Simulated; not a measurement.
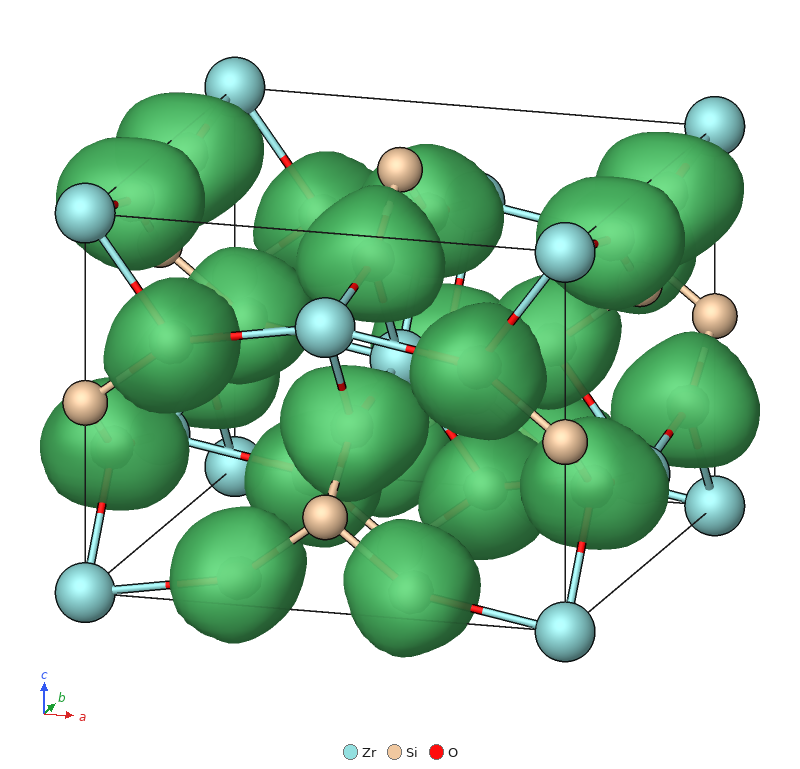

Figure. ZrSiO$_{4}$. Isosurface of the electron localisation function at 0.6 (green), seen slightly off an axis. Only the valence region is drawn (cores and ρ < 0.01 e/Å³ removed). Sticks mark near contacts.

Space group I4₁/amd; a point of a scan over the structure, not its minimum; not relaxed (largest force 0.3 eV/Å); computed pressure about 7 GPa in this cell; PAW files of the earlier set (soft_1).

Computed with DFT LDA, scalar-relativistic, plane waves, PAW.

Core electrons are frozen (PAW), and the valence fields are smoothed inside the atomic spheres.

Describe the localisation domains.

At this value the surface marks out 16 regions on O in which the atom's valence shell and bonds are merged, counted in one cell of 24 atoms. Regions shared between cells count once. Along the contacts the grid gives the following. Si–O (1.60 Å): the ELF peaks at about 0.85 between the atoms; a short, strongly polar bond. Zr–O (2.14 Å): the ELF peaks at about 0.80 in the valence shell of O, 0.6 Å from its nucleus, and drops to about 0.20 between the two atoms; no localised pair shows between them.

Does the calculation give a band gap?

It is gapped, with a Kohn–Sham gap of 4.4 eV on the k-point mesh (the band edges may lie off the mesh, which would make the gap smaller).

Timing: the LDA single point behind this (12 atoms in its input) took 4.5 s (wall time) on 4 threads of Arm Neoverse V2, with a peak memory of 0.62 GiB. Launch command: `dft run input.yaml --threads 4 --pin off --max-ram 8192MiB --backend cpu --events-out ev --progress --plain --runs-dir out`. The host was shared, so the time is rough. The program was a development build.
